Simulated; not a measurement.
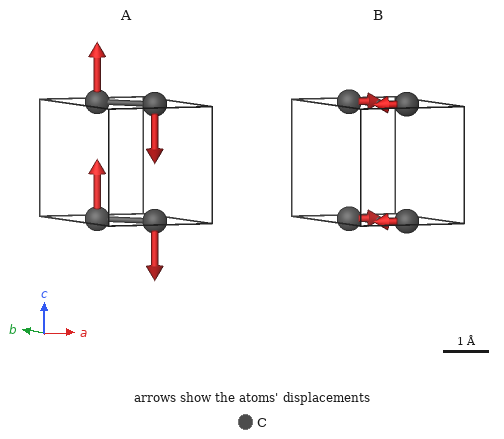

Modes of crystalline C relaxed at 35 GPa, space group P6/mmm (No. 191), at the zone centre (one member of each degenerate set). Displacements are drawn as red arrows; their common scale and sign are arbitrary. The picture is a ball-and-stick view of the cell of the calculation, seen from a free direction.

The calculation used an electronic-structure code, DFT LDA, scalar-relativistic, plane waves, PAW.

The frequencies depend somewhat on the k-mesh and the smearing.

**Give the symmetry species and the selection rules of each.**

A is B₁g, silent by symmetry (neither infrared- nor Raman-active) (879 cm⁻¹). B is E₂g, Raman-active by symmetry (1661 cm⁻¹). The crystal has a centre of inversion, so no mode is both. In a metal the free carriers screen the infrared response.

Time and hardware: the LDA phonon run behind this took 9.6 s of wall time on one thread of Intel Xeon 6975P-C (Granite Rapids), with a peak memory of 0.57 GiB. The host was shared, and the program was a development build.
